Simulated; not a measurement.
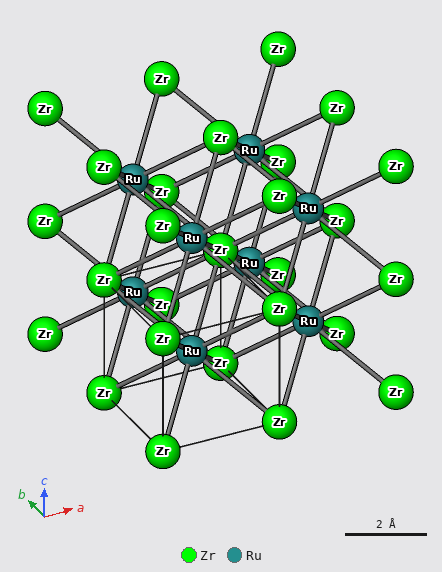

Starting structure of solid ZrRu (a generated structure, set up in Pm-3m). A ball-and-stick model of the cell of the calculation, repeated 2 × 2 × 2 with one cell outlined, seen from a free direction.

Case: Nb → Zr on all its sites, cell and atoms relaxed.

Theory: DFT r2SCAN, scalar-relativistic, plane waves, PAW.

Input
```yaml
crystal:
  lattice:
    - [3.2356622716, 0.0, 0.0]
    - [0.0, 3.2356622716, 0.0]
    - [0.0, 0.0, 3.2356622716]
  atoms:
    - { symbol: Zr, position: [0.0, 0.0, 0.0] }
    - { symbol: Ru, position: [0.5, 0.5, 0.5] }
basis:
  ecutwfc: 500
kpoints:
  mp_grid: { grid: [14, 14, 14] }
hamiltonian:
  xc: r2scan
scf:
  occupations: { method: gaussian, width: 0.1 }
output:
  forces: true
  stress: true
  eigenvalues: true
relax:
  adjacent_minimum: "off"
  f_tol: 0.01
  max_steps: 60
  cell: { stress_tol: 0.1 }
```

Launched with:
```bash
dft run input.yaml --threads 1 --pin off --max-ram 2560MiB --backend cpu --events-out ev --progress --plain --runs-dir out
```

> Predict the outcome.

The energy falls by 10.2 meV per cell of the calculation in 2 accepted moves (4 points after the start). All forces vanish by symmetry, so only the cell relaxes. Pressure: 4.44 GPa at the start and 0.00 GPa at the end. The line search rejected the trial step at point 1 of the run. At 1 point the geometry stayed and the basis and grid were re-selected for the new cell (energy shift of 0.6 meV per cell of the calculation at most each time). No atom moves by more than 0.005 Å relative to the cell. Cell: a = b = c 3.236 → 3.259 Å (+0.7 %). Volume +2.2 %. Some distances before and after: Zr1–Zr1 3.236 → 3.259 Å, Zr1–Ru2 2.802 → 2.823 Å. The space group stays Pm-3m (No. 221).

Timing: the r2SCAN cell relaxation behind this (2 atoms in its input) took 71 s (wall time) on one thread of Intel Xeon Platinum 8259CL (Skylake/Cascade Lake), with a peak memory of 0.52 GiB. The host was shared with other jobs. The program was a development build.
